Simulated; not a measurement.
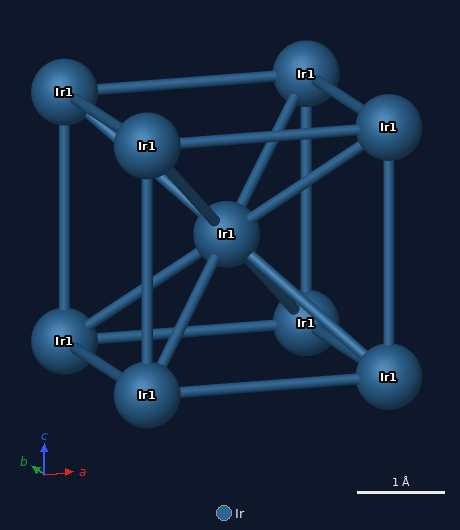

Reference structure: a symmetric starting cell of Ir (made from another compound by putting Ir in place of W). Style: ball-and-stick. Shown: the conventional cell (2 times the calculation's cell), slightly off an axis. Lengths and directions refer to the drawn axes.

These are results of DFT PBE, scalar-relativistic, plane waves, PAW, not measurements. (plane-wave cutoff 420 eV; k-point mesh 20 × 20 × 20; occupations gaussian; smearing width 0.1 eV; no spin polarisation)

Change: All lengths are scaled by +4.2 % (volume +13.0 %), the atoms keeping their fractional coordinates. No relaxation follows. The starting cell wasn't computed here and needn't be at equilibrium, so the pressure needn't be due to the change alone.

> What is the effect?

Some distances before and after: Ir–Ir 2.946 → 3.069 Å, Ir–Ir 2.551 → 2.658 Å. The space group stays Im-3m (No. 229). The pressure is 13.7 GPa (not all of it need come from the change, since the unchanged cell can be under pressure at this level too). All forces vanish by symmetry.

Drawn alike, the variant:

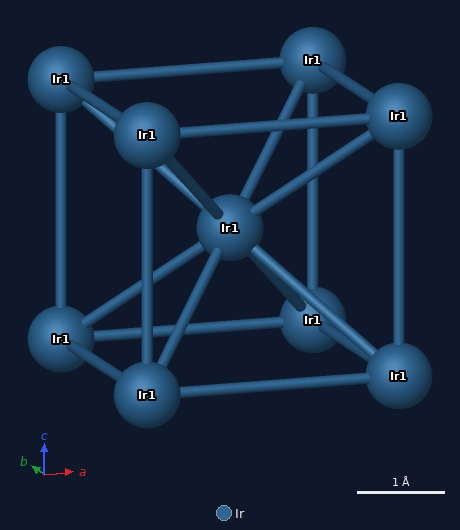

Timing: the PBE single point behind this took 4.5 s of wall time on one thread (processor not recorded). The program was a development build.
